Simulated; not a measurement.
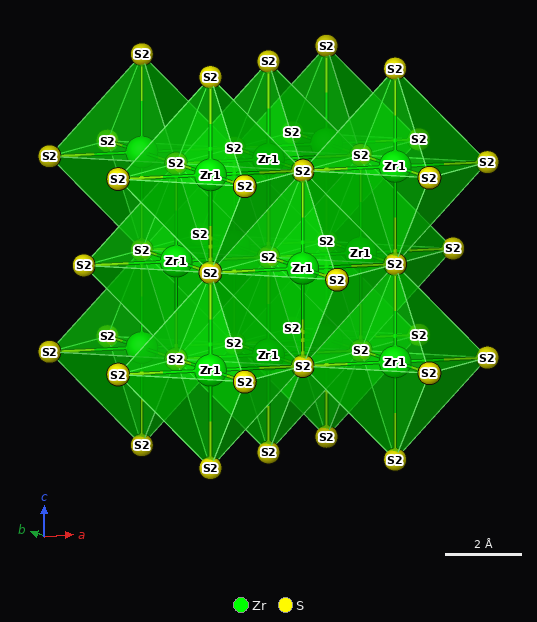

Fig. 1: The input geometry of run A (polyhedral view of the cell 4 times as large as that of the calculation, set on its symmetry axes, seen slightly off an axis; polyhedra are completed across the faces of the cell; atoms are numbered from 1 in the order of the input). An atom can appear more than once, as a periodic image.

# Two runs on ZrS

System: ZrS (Fm-3m, 2 atoms in the cell).
Method of run A: DFT r2SCAN, scalar-relativistic, plane waves, PAW, no spin polarisation.

The structure derives from an entry of the Crystallography Open Database. Text and figures count atoms from 1; the logs count them from 0 in places.

**The input, run A**
```yaml
crystal:
  lattice:
    - [0.0, 2.625, 2.625]
    - [2.625, 0.0, 2.625]
    - [2.625, 2.625, 0.0]
  atoms:
    - { symbol: Zr, position: [0.0, 0.0, 0.0] }
    - { symbol: S, position: [0.5, 0.5, 0.5] }
basis:
  ecutwfc: 500
kpoints:
  mp_grid: { grid: [6, 6, 6] }
hamiltonian:
  xc: r2scan
scf:
  occupations: { method: gaussian, width: 0.1 }
output:
  forces: true
  stress: true
  eigenvalues: true
```

Launched with:
```bash
dft run input.yaml --threads 1 --pin off --max-ram 2560MiB --backend cpu --events-out ev --progress --plain --runs-dir out
```

Hardware: 1 thread of Arm Neoverse V2, 24 GiB of memory available, shared host.

**Output, shortened to warnings, some set-up lines, iterations and results (run A)**
```
Basis set: ecut = 500 eV, 941 PW (Γ), exchange–correlation on 120×120×120 points (64 copies of the dense FFT grid, shifted against one another)
Symmetry: 48 space group operations
k-points: 16 of 216
Initial density: superposition of atomic densities (neutral atoms: chi_scale 0, normalization atom), corrected by the library's trained network
[...]
SCF iter   1: F=—  HF=-5103.867020 eV  |F-HF|=—  |Δ(HF+E_count)|=         —  Δρ=7.81e-3  dr2=2.23e-2  dr2_τ=1.68e-2  ethr=1.77e-3  ⟨swp⟩=5.1  Hψ=2733  notcnv=0  defer=1
SCF iter   2: F=—  HF=-5103.932281 eV  |F-HF|=—  |Δ(HF+E_count)|=   6.53e-2  Δρ=5.12e-3  dr2=9.40e-3  dr2_τ=2.06e-4  ethr=1.24e-4  ⟨swp⟩=2.0  Hψ=572  notcnv=0  defer=36
SCF iter   3: F=—  HF=-5103.931877 eV  |F-HF|=—  |Δ(HF+E_count)|=   4.04e-4  Δρ=1.12e-3  dr2=5.36e-4  dr2_τ=1.31e-4  ethr=5.22e-5  ⟨swp⟩=2.6  Hψ=421  notcnv=0  defer=36
SCF iter   4: F=—  HF=-5103.931841 eV  |F-HF|=—  |Δ(HF+E_count)|=   3.61e-5  Δρ=3.54e-4  dr2=2.28e-5  dr2_τ=2.08e-6  ethr=2.98e-6  ⟨swp⟩=2.1  Hψ=319  notcnv=0  defer=36
SCF iter   5: F=—  HF=-5103.931858 eV  |F-HF|=—  |Δ(HF+E_count)|=   1.72e-5  Δρ=7.26e-5  dr2=1.47e-6  dr2_τ=1.08e-7  ethr=1.27e-7  ⟨swp⟩=2.2  Hψ=357  notcnv=0  defer=36
SCF iter   6: F=-5103.931860 eV  HF=-5103.931860 eV  |F-HF|=7.30e-8  |Δ(HF+E_count)|=   1.58e-6  Δρ=1.06e-5  dr2=4.05e-8  dr2_τ=7.41e-10  ethr=5.56e-10  ⟨swp⟩=7.2  Hψ=1369  …
SCF 1 converged in 6 iterations: F = -5103.931860 eV  dr2 = 4.05e-8
SCF converged after 6 iterations
Free energy (F): -5103.931860 eV
Harris-Foulkes:  -5103.931860 eV  (|F-HF|=7.30e-8)
Internal energy: -5103.918664 eV  (E = F + TS)
E sigma→0 (E₀):  -5103.925262 eV
Entropy (-TS):   -0.013196 eV (-6.598 meV/atom)
Fermi energy:    14.905214 eV
--- Per-component energies (eV) ---
  E_band       = -84.441311
  E_kinetic    = 443.751047
  E_local      = -697.267511  (includes V_loc(G=0)·N_el)
  E_nonlocal   = 107.316495
  E_hartree    = 219.582941
  E_xc         = -249.465894
  E_vxc        = -307.991262  (∫ρ·V_xc dr)
  E_paw        = -3580.581776  (= ΣΔE_a)
  E_vpaw       = -86.068953  (= ΣTr[D̂ρ^β])
  E_aug_tail   = 0.000009  (compensation charges beyond the density's cutoff)
  E_vtau       = 16.655010  (kinetic-family band-sum trace: ∫τ·v_τ [+ j·A + Jᵃ·Aᵃ] dr)
  E_ewald      = -1346.979466
  E_core_change = -0.274508  (= ΣΔE_core)
  E_smearing   = -0.013196  (= −TS)
  E_closure    = 0.000000  (closes the sum)
  Σ components = -5103.931860   (vs F -5103.931860, Δ=0.00e0)
--- Forces (eV/Å), atoms counted from 1 ---
  atom   1  Zr    -0.00000000    -0.00000000     0.00000000
  atom   2  S      0.00000000     0.00000000    -0.00000000
  max |Σ_I F_I| component: 1.25e-30 eV/Å
--- Stress (GPa, compression-positive) ---
       -1.635972      -0.000000      -0.000000
       -0.000000      -1.635972       0.000000
        0.000000      -0.000000      -1.635972
  P = ⅓ Tr σ = -1.6360 GPa (-16.360 kbar)
```

Run B used a changed input.

**The two runs side by side**

| quantity | run A | run B |
| --- | --- | --- |
| outcome | converged | converged |
| free energy per atom (eV) | −2551.9659 | −2551.9861 |
| energy per atom, smearing taken to zero (eV) | −2551.9626 | −2551.9842 |
| gap on the mesh (eV) | 0.00 | 0.00 |
| pressure (GPa) | −1.64 | −1.98 |
| largest force (eV/Å) | 0.000 | 0.000 |
| SCF iterations | 6 | 7 |
| irreducible k-points | 16 | 104 |
| plane waves at Γ | 941 | 941 |
| wall time (shared host) | 2.3 s | 11 s |

Which change of the input explains these differences?

The change (lines with − go, lines with + come):
```diff
-  mp_grid: { grid: [6, 6, 6] }
+  mp_grid: { grid: [14, 14, 14] }
+  populations: true
```

The free energy of run B is 20.2 meV per atom lower, which measures how much it depends on this numerical setting. The pressure goes from −1.64 to −1.98 GPa. The SCF takes 7 iterations against 6. The irreducible k-points go from 16 to 104. On the same kind of shared host run B took about 4.6 times as long.

**Output, shortened to warnings, some set-up lines, iterations and results (run B)**
```
Basis set: ecut = 500 eV, 941 PW (Γ), exchange–correlation on 120×120×120 points (64 copies of the dense FFT grid, shifted against one another)
Symmetry: 48 space group operations
k-points: 104 of 2744
Initial density: superposition of atomic densities (neutral atoms: chi_scale 0, normalization atom), corrected by the library's trained network
[...]
SCF iter   1: F=—  HF=-5103.906742 eV  |F-HF|=—  |Δ(HF+E_count)|=         —  Δρ=7.27e-3  dr2=1.84e-2  dr2_τ=1.63e-2  ethr=1.77e-3  ⟨swp⟩=5.1  Hψ=17926  notcnv=0  defer=3
SCF iter   2: F=—  HF=-5103.972555 eV  |F-HF|=—  |Δ(HF+E_count)|=   6.58e-2  Δρ=4.85e-3  dr2=8.41e-3  dr2_τ=1.67e-4  ethr=1.02e-4  ⟨swp⟩=2.0  Hψ=3692  notcnv=0  defer=264
SCF iter   3: F=—  HF=-5103.972269 eV  |F-HF|=—  |Δ(HF+E_count)|=   2.87e-4  Δρ=1.24e-3  dr2=7.18e-4  dr2_τ=1.47e-4  ethr=4.67e-5  ⟨swp⟩=2.4  Hψ=2705  notcnv=0  defer=264
SCF iter   4: F=—  HF=-5103.972198 eV  |F-HF|=—  |Δ(HF+E_count)|=   7.08e-5  Δρ=3.60e-4  dr2=2.63e-5  dr2_τ=1.95e-6  ethr=3.99e-6  ⟨swp⟩=2.2  Hψ=2015  notcnv=0  defer=264
SCF iter   5: F=—  HF=-5103.972220 eV  |F-HF|=—  |Δ(HF+E_count)|=   2.16e-5  Δρ=8.66e-5  dr2=2.54e-6  dr2_τ=1.39e-7  ethr=1.46e-7  ⟨swp⟩=2.1  Hψ=2274  notcnv=0  defer=264
SCF iter   6: F=—  HF=-5103.972222 eV  |F-HF|=—  |Δ(HF+E_count)|=   2.86e-6  Δρ=1.89e-5  dr2=1.66e-7  dr2_τ=2.25e-9  ethr=1.41e-8  ⟨swp⟩=2.0  Hψ=1997  notcnv=0  defer=264
SCF iter   7: F=-5103.972223 eV  HF=-5103.972223 eV  |F-HF|=2.96e-9  |Δ(HF+E_count)|=   2.24e-7  Δρ=6.07e-6  dr2=1.62e-8  dr2_τ=6.35e-10  ethr=5.56e-10  ⟨swp⟩=8.1  Hψ=8677  …
SCF 1 converged in 7 iterations: F = -5103.972223 eV  dr2 = 1.62e-8
SCF converged after 7 iterations
Free energy (F): -5103.972223 eV
Harris-Foulkes:  -5103.972223 eV  (|F-HF|=2.96e-9)
Internal energy: -5103.964556 eV  (E = F + TS)
E sigma→0 (E₀):  -5103.968389 eV
Entropy (-TS):   -0.007667 eV (-3.834 meV/atom)
Fermi energy:    14.827267 eV
--- Per-component energies (eV) ---
  E_band       = -84.365491
  E_kinetic    = 443.701087
  E_local      = -697.413255  (includes V_loc(G=0)·N_el)
  E_nonlocal   = 107.332158
  E_hartree    = 219.715144
  E_xc         = -249.455630
  E_vxc        = -307.991511  (∫ρ·V_xc dr)
  E_paw        = -3580.590094  (= ΣΔE_a)
  E_vpaw       = -86.085203  (= ΣTr[D̂ρ^β])
  E_aug_tail   = 0.000009  (compensation charges beyond the density's cutoff)
  E_vtau       = 16.661271  (kinetic-family band-sum trace: ∫τ·v_τ [+ j·A + Jᵃ·Aᵃ] dr)
  E_ewald      = -1346.979466
  E_core_change = -0.274508  (= ΣΔE_core)
  E_smearing   = -0.007667  (= −TS)
  E_closure    = -0.000000  (closes the sum)
  Σ components = -5103.972223   (vs F -5103.972223, Δ=0.00e0)
--- Forces (eV/Å), atoms counted from 1 ---
  atom   1  Zr    -0.00000000    -0.00000000     0.00000000
  atom   2  S      0.00000000    -0.00000000    -0.00000000
  max |Σ_I F_I| component: 5.32e-30 eV/Å
--- Stress (GPa, compression-positive) ---
       -1.981007       0.000000      -0.000000
        0.000000      -1.981007      -0.000000
        0.000000       0.000000      -1.981007
  P = ⅓ Tr σ = -1.9810 GPa (-19.810 kbar)
--- Löwdin populations: 2 sites ---
  site symbol       q [e]
     0     Zr     11.6541
     1      S      6.2032
  spilling = 0.007931 (of n_electrons = 18.000000)
```
